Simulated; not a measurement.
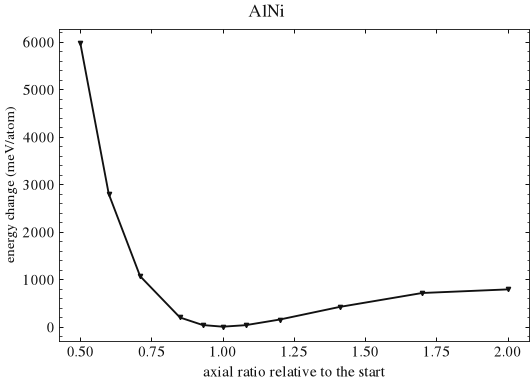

The picture above shows the energy change against relative axial ratio for AlNi, space group Pm-3m (No. 221).

Structure:
```yaml
crystal:
  lattice:
    - [2.89308, 0.00000, 0.00000]
    - [0.00000, 2.89308, 0.00000]
    - [0.00000, 0.00000, 2.89308]
  atoms:
    - { symbol: Al, position: [0.00000, 0.00000, 0.00000] }
    - { symbol: Ni, position: [0.50000, 0.50000, 0.50000] }
```

Calculation: deformation of a crystal at fixed volume, lengths along the axis scaled against those across it, fractional coordinates fixed, by plane-wave density functional theory with PAW datasets, free energies less that of the undisturbed cell, pressure positive in compression; scalar-relativistic. Level: PBE, no spin polarisation.

```csv
setting,value
wave cutoff,420 eV
k mesh,22×22×22
occupations,Gaussian
smearing width,0.15 eV
k shift,"(0, 0, 0) (mesh steps)"
start,relaxed
path,trigonal
axis direction,"(0.5774, 0.5774, 0.5774) (Cartesian unit vector)"
```

From this curve and the settings, what does the calculation give for the pressure at the same points?

The pressure goes from 132 GPa at relative axial ratio 0.50 to 27 GPa at 2.00, not monotonically, with a low of 0 GPa at 1.00.

| axial ratio relative to the start | pressure (GPa) |
| --- | --- |
| 0.50 | 132 |
| 0.60 | 68 |
| 0.71 | 28 |
| 0.85 | 6 |
| 0.93 | 1 |
| 1.00 | 0 |
| 1.08 | 1 |
| 1.20 | 5 |
| 1.41 | 14 |
| 1.70 | 24 |
| 2.00 | 27 |

Note: atoms far too close at some points of the scan; no spin polarisation, a magnetic state may lie lower.

Time and hardware: 11 of the runs behind this (PBE single point; inputs of 2 atoms) needed 1.9 to 9.2 s of wall time each (median 5.9 s), on one thread of AMD EPYC 9R45 (Zen 5). Launch command: `dft run input.yaml --threads 1 --pin off --max-ram 2560MiB --backend cpu --events-out ev --progress --plain --runs-dir out`. The hosts were shared, so the times are rough. The program was a development build.
